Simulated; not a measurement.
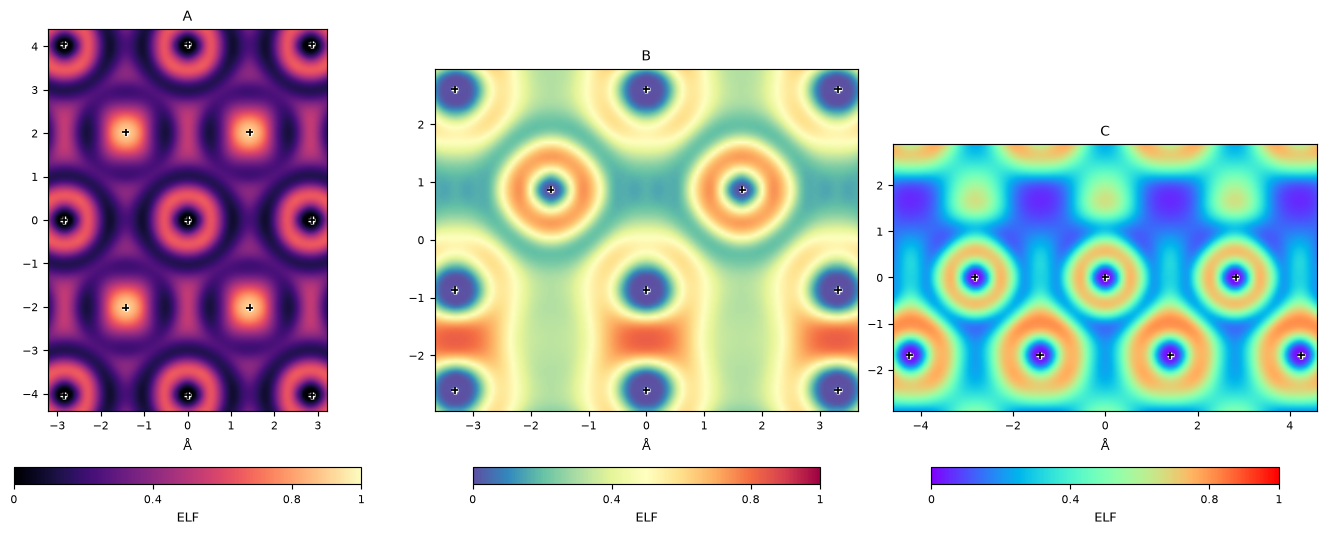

The ELF of 3 systems, each on a plane through atoms (crosses mark nuclei in the plane).

All numbers below come from an electronic-structure code, DFT PBEsol, scalar-relativistic, plane waves, PAW.

System 1: B2W, the (110) plane of the conventional cell. Space group P6/mmm.

System 2: WC, the (010) plane of the conventional cell. Space group Amm2; changed on purpose from its base cell (strain +0.0100 x Voigt [0, 1, 0, 0, 0, 0], atoms carried along); computed pressure about −4 GPa in this cell.

```
W C
1.0
     0.00000    0.00000    2.82761
     2.89841    0.00000    0.00000
     0.00000    5.07040    0.00000
W C
2 2
Direct
  0.00000 0.00000 0.00000
  0.00000 0.50000 0.50000
  0.50000 0.50000 0.16667
  0.50000 0.00000 0.66667
```

System 3: TiFe, the (011̄) plane of the conventional cell. Space group Pm-3m; changed on purpose from its base cell (volume × 0.94); computed pressure about 15 GPa in this cell; computed without spin polarisation.

```xyz
2
Lattice="2.8568 0.0000 0.0000 0.0000 2.8568 0.0000 0.0000 0.0000 2.8568" Properties=species:S:1:pos:R:3 pbc="T T T"
Ti    1.4284    1.4284    1.4284
Fe    0.0000    0.0000    0.0000
```

Which map belongs to which system?

Panel A is system 3, TiFe: the plane holds Ti and Fe. Ti–Fe (2.47 Å): the ELF is about 0.25 at the midpoint: no localised pair shows between them. Panel B is system 1, B2W: the plane holds B and W. B–B (1.74 Å): the ELF peaks at about 0.85 between the atoms. Panel C is system 2, WC: the plane holds W and C. W–C (2.20 Å): the ELF peaks at about 0.80 in the valence shell of C, 0.7 Å from its nucleus, and is about 0.30 at the midpoint.

Timing: 3 timed runs behind this (PBEsol single point; inputs of 2 to 3 atoms) took 3.8 to 56 s of wall time each, on one thread of Arm Neoverse V1 or Arm Neoverse V2. Launch command: `dft run input.yaml --threads 1 --pin off --max-ram 2560MiB --backend cpu --events-out ev --progress --plain --runs-dir out`. The hosts were shared with other jobs. The program was a development build.
